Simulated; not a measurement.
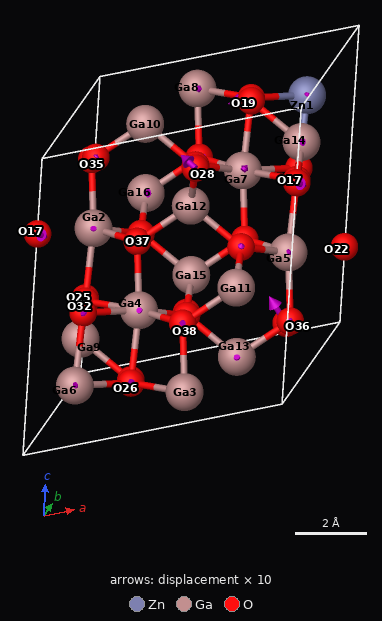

This is a relaxation of a defect cell of composition ZnGa15O24. The starting structure is drawn; purple arrows show the displacements, magnified 10 times.

Style: ball-and-stick. Shown: the cell of the calculation, slightly off an axis.

Method: DFT PBEsol, scalar-relativistic, plane waves, PAW. Set-up: plane-wave cutoff 420 eV; k-point mesh 2 × 2 × 2; occupations gaussian; smearing width 0.02 eV; mesh shifted by (0.5, 0.5, 0.5); collinear spin; atoms relaxed in a fixed cell; force threshold 0.03 eV/Å; at most 40 steps.

Which element moves most?

Answer. Oxygen: up to 0.097 Å, against 0.021 Å for gallium.

Describe the change and its energy.

Answer. Over 4 accepted moves (5 points after the start) the energy falls by 0.155 eV per cell of the calculation. Largest force component: 0.81 eV/Å at the start, 0.017 eV/Å at the end. 1 step only repeated the SCF at the same geometry. The atom that moves furthest is an O atom (0.097 Å along [−2 −1 3]). By element the largest moves are O 0.097 Å, Ga 0.021 Å, Zn 0.009 Å. The lattice vectors keep their values. Some distances before and after: O–Zn 1.947 → 2.019 Å, O–Zn 2.076 → 2.147 Å, O–Zn 2.017 → 2.085 Å, O–Zn 1.943 → 1.988 Å. Among the angles between lasting bonds that change: O–Ga–O 80.9° → 84.8°, Zn–O–Ga 121.6° → 118.1°, O–Ga–O 80.9° → 84.3°.

Limits of the set-up: the k-point mesh may be coarse for a cell with partly filled bands; the periodic images lie only 7.5 Å apart, so the values are limited by the cell's size.

Time and hardware: the PBEsol relaxation behind this (40 atoms in its input) took 3.6 min on 8 threads of Arm Neoverse V1, with a peak memory of 3.6 GiB. The command was `dft run input.yaml --threads 8 --pin off --max-ram 16384MiB --backend cpu --events-out ev --progress --plain --runs-dir out`. The host was shared with other jobs. The program was a development build.
